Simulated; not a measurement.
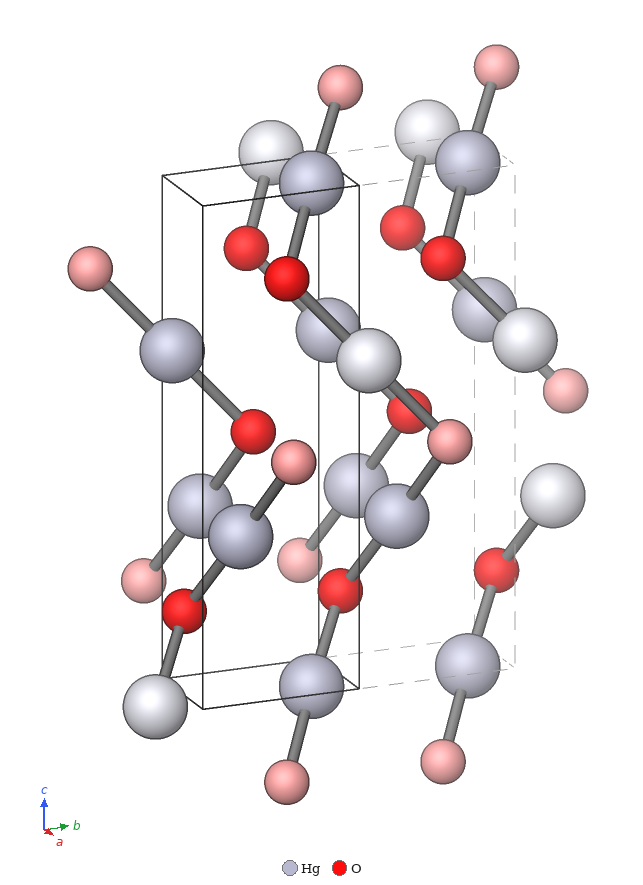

The figure gives a ball-and-stick picture of the atoms, viewed slightly off an axis. The solid frame is a single conventional unit cell within a 1×2×1 block. Atoms just outside the outline that bond to atoms inside are added, in fainter colours.

HgO, space group P3_221 (No. 154), a = 3.57 Å, b = 3.57 Å, c = 8.74 Å, α = 90.00°, β = 90.00°, γ = 120.00°.

Electronic-structure method: unnamed code, DFT, HSE06, plane waves, PAW. Parameters: a 420 eV plane-wave basis, Brillouin-zone sampling on a 6×6×2 mesh, no spin polarisation.

Question: What is the band gap, if any?

Answer: A semiconductor at this level, with a gap of 2.43 eV, indirect; the smallest direct gap is 2.62 eV.

Question: Which way would the volume go on relaxing?

Answer: The computed pressure is 1.6 GPa (compressed: it would expand). The stress isn't hydrostatic: its largest component is 2.1 GPa in size.

Source of the structure: a structure listed in the Materials Project. Earlier steps of the study may have refined or changed the cell and positions. A calculation with the program used it as input.

Run time: the HSE06 single point behind this (6 atoms in its input) took 61 s on 4 threads of Arm Neoverse V2, with a peak memory of 1.6 GiB. Command: `dft run input.yaml --threads 4 --pin off --max-ram 5529MiB --backend cpu --events-out ev --progress --plain --runs-dir out`. The host was shared with other jobs. The program was a development build.
